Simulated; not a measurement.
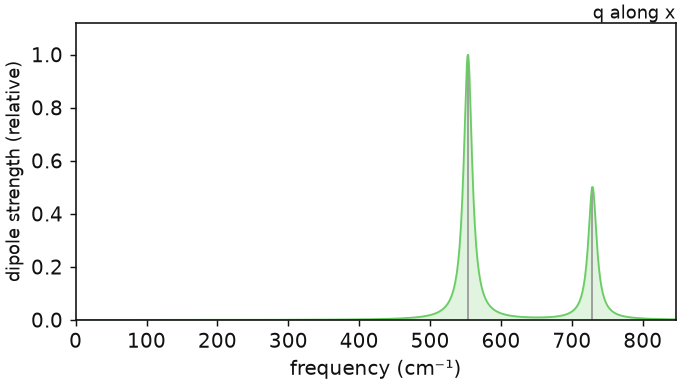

The picture above shows the polar optical modes, transverse and longitudinal, approaching the zone centre along x. Lines are broadened by Lorentzians of 15 cm⁻¹ full width; the spectrum is scaled to its strongest line.

How it was computed, with an electronic-structure code: optical phonons of an insulator on the approach to the zone centre along x, y and z with the field of polar modes, imaginary frequencies are negative; plane waves with PAW datasets. Level: PBEsol, no spin polarisation.

> For which of these solids was it computed?
A. ZnSe, F-43m (No. 216), 21.9 Å³/atom
B. BN, F-43m (No. 216), 6.0 Å³/atom
C. GaN, F-43m (No. 216), 11.1 Å³/atom

C, GaN: strongest line at 553.3, highest clear line at 729.0 cm⁻¹. The others give: ZnSe, strongest line at 216.2, highest clear line at 252.1 cm⁻¹; BN, strongest line at 1021.1, highest clear line at 1254.1 cm⁻¹.

For GaN, limits of the calculation: response not fully shown to be converged on the k mesh.

For ZnSe, limits of the calculation: response not fully shown to be converged on the k mesh.

Time and hardware: 3 timed runs behind this (PBEsol phonon) took 7.6 to 54 s of wall time each, on one thread of Intel Xeon 6975P-C (Granite Rapids) or Intel Xeon Platinum 8488C (Sapphire Rapids). The hosts were shared with other jobs. The program was a development build.
